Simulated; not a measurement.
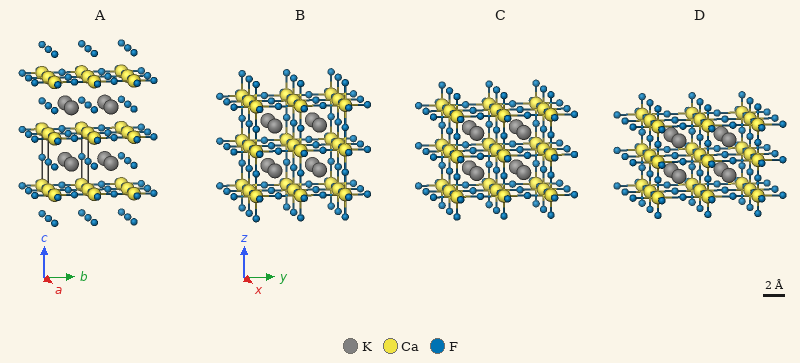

Energy scan for a crystal of KCaF3 (Pm-3m), in which the ratio of the cell's length along z to its lengths across, counted as 1 for the reference, is changed at fixed volume (a tetragonal or Bain path), with the atoms kept at their fractional coordinates. x, y and z are the Cartesian axes of the input. The picture is a ball-and-stick view of the cell of the calculation, repeated 2 × 2 × 2 with one cell outlined, seen along the a axis, with a slight tilt.

Method: DFT LDA, scalar-relativistic, plane waves, PAW. Set-up: plane-wave cutoff 420 eV; k-point mesh 6 × 6 × 6; occupations gaussian; smearing width 0.05 eV; no spin polarisation. Energies (free energies at the smearing named) are counted from the cell as listed in its source, which wasn't relaxed.

Order these geometries by energy, lowest first.

Answer. Lowest first: B (the relative ratio 1.00, 0 meV/atom), C (the relative ratio 0.85, 96 meV/atom), A (the relative ratio 1.414, 262 meV/atom), D (the relative ratio 0.707, 604 meV/atom). Over the whole scan: the lowest computed point lies at the relative ratio 1.00 (0 meV/atom). The end points stand at 604 meV/atom (0.707) and 262 meV/atom (1.414). The unrelaxed reference is under a pressure of −5.3 GPa. The distortion takes the space group from Pm-3m to P4/mmm. At the relative ratio 1.414 the cell of the drawing goes a 4.482 → 3.993 Å, b 4.482 → 3.993 Å, c 4.482 → 5.646 Å.

Timing: 9 of the runs behind this (LDA single point; inputs of 5 atoms) needed 1.9 to 4 s of wall time each (median 3.7 s), on one thread (processor not recorded). The program was a development build.
